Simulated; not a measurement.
Structure data:

```
W Se
1.0
     3.27115    0.00000    0.00000
    -1.63558    2.83290    0.00000
     0.00000    0.00000   26.44133
W Se
4 8
Direct
  0.00000 0.00000 0.00000
  0.99238 0.98984 0.49820
  0.33421 0.66508 0.24814
  0.32484 0.65810 0.75006
  0.98732 0.99339 0.18633
  0.00507 0.99645 0.68527
  0.32492 0.65697 0.93631
  0.33413 0.66620 0.43528
  0.99598 0.99294 0.31288
  0.99641 0.99690 0.81194
  0.32199 0.65730 0.06369
  0.33706 0.66588 0.56113
```

Question: Say what kind of structure these coordinates give.

Answer: It has the composition WSe₂. The structure is triclinic, space group P1. It is a distorted form of a primitive hexagonal structure, space group P6_3/mmc (No. 194) within 0.25 Å: 2H molybdenite (MoS₂) type. The cell comprises 4 formula units: 4 W, 8 Se. The coordination shell of W holds six Se in a trigonal prismatic arrangement at 2.47 to 2.58 Å. The coordination shell of Se holds three W in a trigonal pyramidal arrangement at 2.47 to 2.58 Å. Not all metal-metal contacts are counted. The bonds build WSe2 layers parallel to (001).

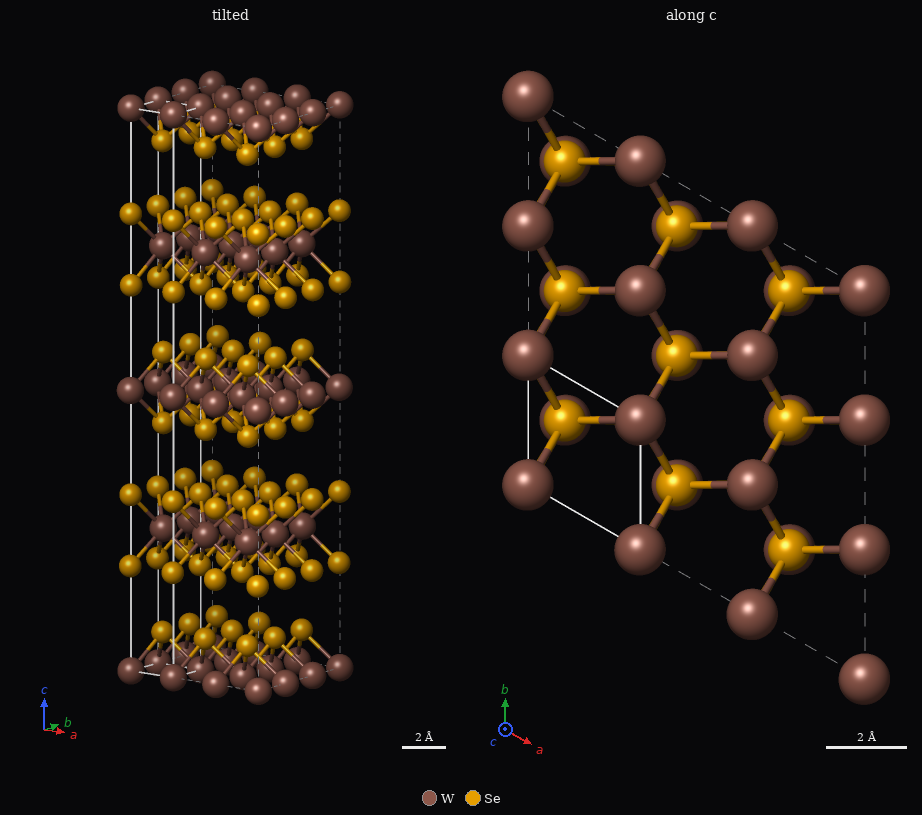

Structure drawing (ball-and-stick), viewed slightly off an axis and along the c axis. A block of 3×3×1 cells is shown, with one unit cell in solid outline. Colours: tungsten brown, selenium orange.

Origin of the cell: a structure as deposited in the Crystallography Open Database. The cell was then strained or its atoms displaced on purpose. A calculation with the program used it as input.

At this level of theory the run's own cell isn't at rest (force components up to 1.2 eV/Å), so its distances can differ from those at equilibrium, the more so the softer the solid.

Timing: the PBEsol single point behind this (12 atoms in its input) took 1.7 min of wall time on 2 threads of Arm Neoverse V2, with a peak memory of 1.5 GiB. The command was `dft run input.yaml --threads 2 --pin off --max-ram 5120MiB --backend cpu --events-out ev --progress --plain --runs-dir out`. The host was shared, so the time is rough. The program was a development build.
